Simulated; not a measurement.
## BN: geometry relaxation (part 2 of 2)

BN (slab, 8 atoms in the cell); DFT PBE+D3(BJ), scalar-relativistic, plane waves, PAW, no spin polarisation; cutoff 420 eV, 12×12×1 k-mesh, Gaussian smearing of 0.02 eV. The structure derives from an entry of the Crystallography Open Database.

Geometry of the input (Å; fractional positions):
```
2.5064  0.0000  0.0000
-1.2532  2.1706  0.0000
0.0000  0.0000  45.8424
B  0.6667  0.3333  0.3918
N  0.3333  0.6667  0.3918
B  0.3333  0.6667  0.4639
N  0.6667  0.3333  0.4639
B  0.6667  0.3333  0.5361
N  0.3333  0.6667  0.5361
B  0.3333  0.6667  0.6082
N  0.6667  0.3333  0.6082
```

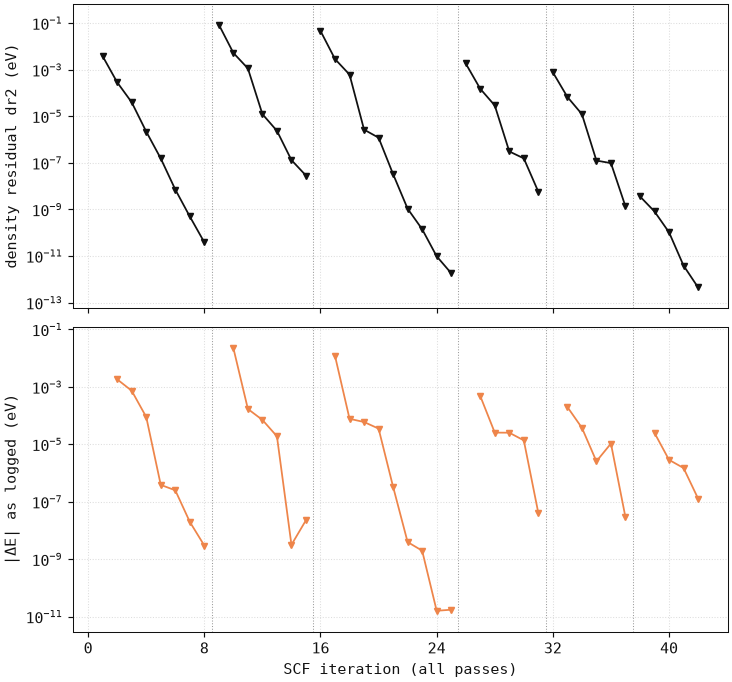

Figure 1. Convergence of the self-consistent field: density residual dr2 and size of the energy change against the SCF iteration. The dotted lines part the SCF passes of the relaxation: geometry steps, rejected trials and re-solves on a re-selected basis. The 6 passes take 5 to 10 iterations each, 42 in all.

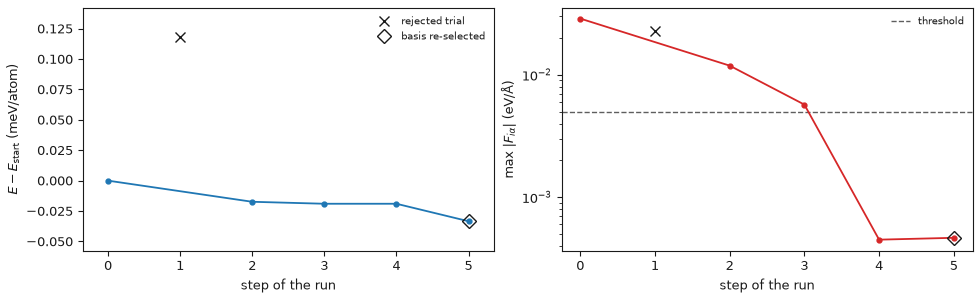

Figure 2. Progress of the relaxation, step by step (the first geometry is step 0 here and step 1 in the log).

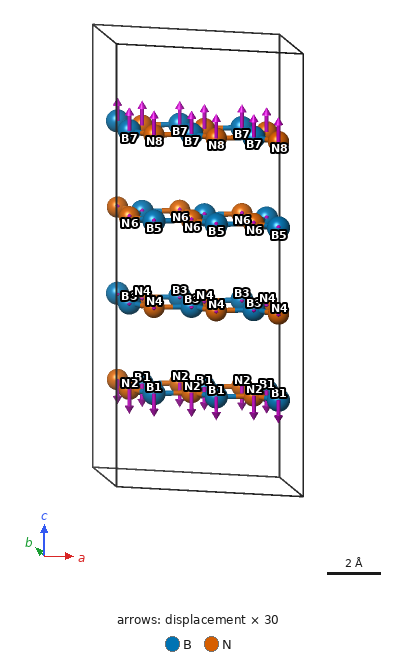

Figure 3. The starting structure with the displacements as pink arrows, magnified 30 times (ball-and-stick view of the 3 × 2 repeat of the cell, with the vacuum cut short, seen slightly off an axis). The largest moves relative to the cell, 0.032 Å, are those of N2 and N8. By element the largest moves are N 0.032 Å, B 0.030 Å. In the plane the drawn cell goes a 7.519 → 7.521 Å (0.0 %), b 5.013 → 5.014 Å (0.0 %). Over 4 geometry steps the energy falls by next to nothing (0.0 meV per atom). The largest force component goes from 0.029 to 0.00047 eV/Å. The line search rejected the trial step at point 1 (counted from 0) and went back. A last SCF at the same geometry on a re-selected plane-wave basis shifts the energy by next to nothing (0.0 meV per atom). (Atoms are counted from 1 in the order of the input.)

```
basis re-selected at this cell: Δ(F+E_penalty+E_count) = -1.149e-4 eV, ΔP = +0.006 N/m vs the last step (what re-selecting the basis moved, of the pressure what is left beyond the Pulay correction that the steps carried, after the strain that the cell walked since its last selection, with what the two solves' SCF thresholds leave and, on support functions, any second-order correction that the steps lacked; it is no measure of the basis error at this ecutwfc). This SCF's stress stands 2.94e-3 N/m from its target on what of the cell is left free (relax.cell.stress_2d_tol is 2.00e-2 N/m) and its largest allowed force component is 4.66e-4 eV/Å (relax.f_tol is 5.00e-3 eV/Å): within both
SCF converged after 5 iterations
Free energy (F): -2170.624733 eV
Harris-Foulkes:  -2170.624733 eV  (|F-HF|=2.65e-9)
Internal energy: -2170.624733 eV  (E = F + TS)
E sigma→0 (E₀):  -2170.624733 eV
Fermi energy:    -3.699176 eV
--- Per-component energies (eV) ---
  E_band       = -415.348485
  E_kinetic    = 732.865342
  E_local      = -122977.222322  (includes V_loc(G=0)·N_el)
  E_nonlocal   = 231.141606
  E_hartree    = 61073.220500
  E_xc         = -368.609700
  E_vxc        = -457.289053  (∫ρ·V_xc dr)
  E_paw        = -827.195310  (= ΣΔE_a)
  E_vpaw       = -91.285520  (= ΣTr[D̂ρ^β])
  E_aug_tail   = 0.000406  (compensation charges beyond the density's cutoff)
  E_ewald      = 59966.156879
  E_disp       = -0.982134  (pairwise vdW)
  E_smearing   = -0.000000  (= −TS)
  E_closure    = -0.000000  (closes the sum)
  Σ components = -2170.624733   (vs F -2170.624733, Δ=0.00e0)
--- Forces (eV/Å), atoms counted from 1 ---
  atom   1  B      0.00000000     0.00000000    -0.00037073
  atom   2  N     -0.00000000    -0.00000000     0.00046605
  atom   3  B      0.00000000    -0.00000000    -0.00011095
  atom   4  N     -0.00000000     0.00000000    -0.00018814
  atom   5  B      0.00000000     0.00000000     0.00011095
  atom   6  N      0.00000000    -0.00000000     0.00018814
  atom   7  B      0.00000000    -0.00000000     0.00037073
  atom   8  N     -0.00000000     0.00000000    -0.00046605
  max |Σ_I F_I| component: 6.94e-17 eV/Å
--- 2D stress c σ (N/m, compression-positive) ---
       -0.002942      -0.000000      -0.000000
       -0.000000      -0.002942      -0.000000
       -0.000000      -0.000000      -0.000000
  P = ½ c Tr σ = -0.0029 N/m
--- Band table (eV; the first three rows and the last of 19) ---
  k-point 0: bands = ["-23.6237", "-23.5391", "-23.4505", "-23.3861", "-11.8947", "-11.4054", "-10.7797", "-10.1987", "-7.2113", "-7.2113", "-7.1951", "-7.1951", "-7.1766", "-7.1766", "-7.1745", "-7.1745", "-0.9458 (-0.9459°)", "-0.7897 (-0.7900°)", "0.1004", "0.3514", "0.5479", "1.2419", "1.6159", "2.1088"]
  k-point 1: bands = ["-23.4886", "-23.4052", "-23.3179", "-23.2546", "-11.7099", "-11.2247", "-10.6046", "-10.0292", "-7.7684", "-7.7519", "-7.7344", "-7.7343", "-7.4705", "-7.4529", "-7.4337", "-7.4306", "-0.7127 (-0.7128°)", "-0.5665 (-0.5667°)", "0.3254", "0.5737", "0.7646", "1.4586", "1.8301", "2.2951"]
  k-point 2: bands = ["-23.0907", "-23.0107", "-22.9276", "-22.8678", "-11.1632", "-10.6929", "-10.0948", "-9.5401", "-9.1773", "-9.1495", "-9.1410", "-9.1285", "-8.1017", "-8.0812", "-8.0604", "-8.0558", "-0.0563 (-0.0564°)", "0.0755 (0.0753°)", "0.9471", "1.2310", "1.3860", "2.0430", "2.4421", "2.7624"]
  k-point 18: bands = ["-19.8578", "-19.8578", "-19.8340", "-19.8340", "-13.8141", "-13.7628", "-13.7126", "-13.6819", "-13.0263", "-13.0263", "-13.0005", "-13.0005", "-5.9311", "-5.9311", "-5.8622", "-5.8622", "-1.1933", "-1.1933", "-1.0861", "-1.0861", "5.1374", "5.8099", "6.8091", "7.4274"]
  ° read free of the cell's end (the report's vacuum.weakly_bound_levels)
--- Relaxed structure (5 steps of the walk, 4 accepted, 1 SCFs on fresh bases) ---
  F+E_penalty+E_count = -2170.62473264 eV   max|allowed force component| = 4.660e-4 eV/Å   (the final SCF, on the basis selected at the relaxed cell)
  cell:  # Å, volume = 249.5447 Å³
    - [2.507121089575552, 0.0, -4.51971615933029e-85]
    - [-1.253560544787776, 2.171230553936149, 4.592217431476237e-86]
    - [-8.266533982744905e-84, -3.802836659453196e-84, 45.8423718534]
  atoms:
    - { symbol: B, position: [0.6666666666666666, 0.3333333333333333, 0.3911372135073103] }
    - { symbol: N, position: [0.3333333333333333, 0.6666666666666666, 0.39110094244863597] }
    - { symbol: B, position: [0.3333333333333333, 0.6666666666666666, 0.46384272301349017] }
    - { symbol: N, position: [0.6666666666666666, 0.3333333333333333, 0.4638406371739338] }
    - { symbol: B, position: [0.6666666666666666, 0.3333333333333333, 0.5361572769865097] }
    - { symbol: N, position: [0.3333333333333333, 0.6666666666666666, 0.5361593628260661] }
    - { symbol: B, position: [0.3333333333333333, 0.6666666666666666, 0.6088627864926898] }
    - { symbol: N, position: [0.6666666666666666, 0.3333333333333333, 0.6088990575513641] }
```

Trajectory as extended XYZ (Å, eV, eV/Å), 6 frames, from step=1 to step=6:
```
8
Lattice="2.5064 0.0000 0.0000 -1.2532 2.1706 0.0000 0.0000 0.0000 45.8424" Properties=species:S:1:pos:R:3:forces:R:3 step=1 energy=-2170.62447
B     1.2532    0.7235   17.9606    0.0000   0.0000   0.0209
N     0.0000    1.4471   17.9606    0.0000   0.0000  -0.0288
B     0.0000    1.4471   21.2677    0.0000   0.0000   0.0033
N     1.2532    0.7235   21.2677    0.0000   0.0000   0.0022
B     1.2532    0.7235   24.5747    0.0000   0.0000  -0.0033
N     0.0000    1.4471   24.5747    0.0000   0.0000  -0.0022
B     0.0000    1.4471   27.8818    0.0000   0.0000  -0.0209
N     1.2532    0.7235   27.8818    0.0000   0.0000   0.0288
8
Lattice="2.5068 0.0000 0.0000 -1.2534 2.1710 0.0000 0.0000 0.0000 45.8424" Properties=species:S:1:pos:R:3:forces:R:3 step=2 energy=-2170.62352 accepted=F
B     1.2534    0.7237   17.9223    0.0000   0.0000  -0.0088
N     0.0000    1.4473   17.9198    0.0000   0.0000   0.0198
B     0.0000    1.4473   21.2952    0.0000   0.0000  -0.0102
N     1.2534    0.7237   21.2951    0.0000   0.0000  -0.0228
B     1.2534    0.7237   24.5472    0.0000   0.0000   0.0102
N     0.0000    1.4473   24.5473    0.0000   0.0000   0.0228
B     0.0000    1.4473   27.9201    0.0000   0.0000   0.0088
N     1.2534    0.7237   27.9226    0.0000   0.0000  -0.0198
8
Lattice="2.5070 0.0000 0.0000 -1.2535 2.1711 0.0000 0.0000 0.0000 45.8424" Properties=species:S:1:pos:R:3:forces:R:3 step=3 energy=-2170.62460
B     1.2535    0.7237   17.9431    0.0000   0.0000  -0.0119
N     0.0000    1.4474   17.9407    0.0000   0.0000   0.0093
B     0.0000    1.4474   21.2662    0.0000   0.0000  -0.0012
N     1.2535    0.7237   21.2660    0.0000   0.0000   0.0021
B     1.2535    0.7237   24.5761    0.0000   0.0000   0.0012
N     0.0000    1.4474   24.5763    0.0000   0.0000  -0.0021
B     0.0000    1.4474   27.8992    0.0000   0.0000   0.0119
N     1.2535    0.7237   27.9016    0.0000   0.0000  -0.0093
8
Lattice="2.5071 0.0000 0.0000 -1.2535 2.1712 0.0000 0.0000 0.0000 45.8424" Properties=species:S:1:pos:R:3:forces:R:3 step=4 energy=-2170.62462
B     1.2535    0.7237   17.9355    0.0000   0.0000  -0.0057
N     0.0000    1.4475   17.9334    0.0000   0.0000   0.0050
B     0.0000    1.4475   21.2654    0.0000   0.0000  -0.0008
N     1.2535    0.7237   21.2652    0.0000   0.0000   0.0003
B     1.2535    0.7237   24.5770    0.0000   0.0000   0.0008
N     0.0000    1.4475   24.5771    0.0000   0.0000  -0.0003
B     0.0000    1.4475   27.9069    0.0000   0.0000   0.0057
N     1.2535    0.7237   27.9089    0.0000   0.0000  -0.0050
8
Lattice="2.5071 0.0000 0.0000 -1.2536 2.1712 0.0000 0.0000 0.0000 45.8424" Properties=species:S:1:pos:R:3:forces:R:3 step=5 energy=-2170.62462
B     1.2536    0.7237   17.9307    0.0000   0.0000  -0.0004
N     0.0000    1.4475   17.9290    0.0000   0.0000   0.0004
B     0.0000    1.4475   21.2637    0.0000   0.0000  -0.0001
N     1.2536    0.7237   21.2636    0.0000   0.0000  -0.0002
B     1.2536    0.7237   24.5787    0.0000   0.0000   0.0001
N     0.0000    1.4475   24.5788    0.0000   0.0000   0.0002
B     0.0000    1.4475   27.9117    0.0000   0.0000   0.0004
N     1.2536    0.7237   27.9134    0.0000   0.0000  -0.0004
8
Lattice="2.5071 0.0000 0.0000 -1.2536 2.1712 0.0000 0.0000 0.0000 45.8424" Properties=species:S:1:pos:R:3:forces:R:3 step=6 energy=-2170.62473
B     1.2536    0.7237   17.9307    0.0000   0.0000  -0.0004
N     0.0000    1.4475   17.9290    0.0000   0.0000   0.0005
B     0.0000    1.4475   21.2637    0.0000   0.0000  -0.0001
N     1.2536    0.7237   21.2636    0.0000   0.0000  -0.0002
B     1.2536    0.7237   24.5787    0.0000   0.0000   0.0001
N     0.0000    1.4475   24.5788    0.0000   0.0000   0.0002
B     0.0000    1.4475   27.9117    0.0000   0.0000   0.0004
N     1.2536    0.7237   27.9134    0.0000   0.0000  -0.0005
```

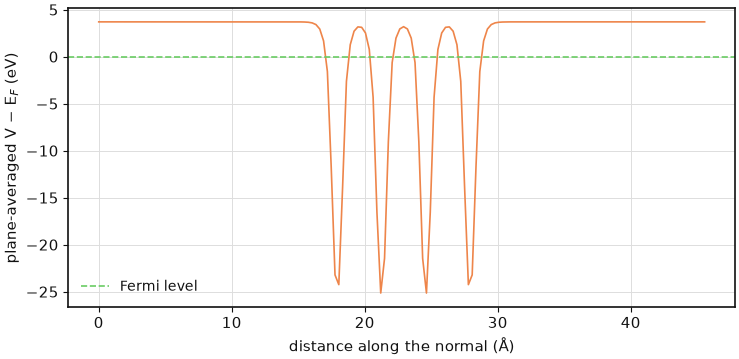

Figure 4. Plane average of the electrostatic potential energy of an electron across the cell, from the Fermi level. The vacuum level lies 3.70 eV above the Fermi level.

Results in brief:

| quantity | value |
| --- | --- |
| outcome | converged |
| electrons treated | 32 |
| free energy | −2170.6247 eV |
| vacuum level above the Fermi level, top face | 3.70 eV |
| vacuum level above the Fermi level, bottom face | 3.70 eV |
| Fermi energy | −3.699 eV |
| gap on the k-point mesh | 4.33 eV |
| final volume | 249.54 Å³ |
| vacuum level above the Fermi level (upper face) | 3.70 eV |
| largest force (length of the vector) at the end | under 0.001 eV/Å |
| hardware | 2 threads of AMD EPYC (Zen 3), 189 GiB of memory available, shared host |
| wall time | 67 s (CPU time 1.9 min) |
| peak memory | 0.56 GiB |
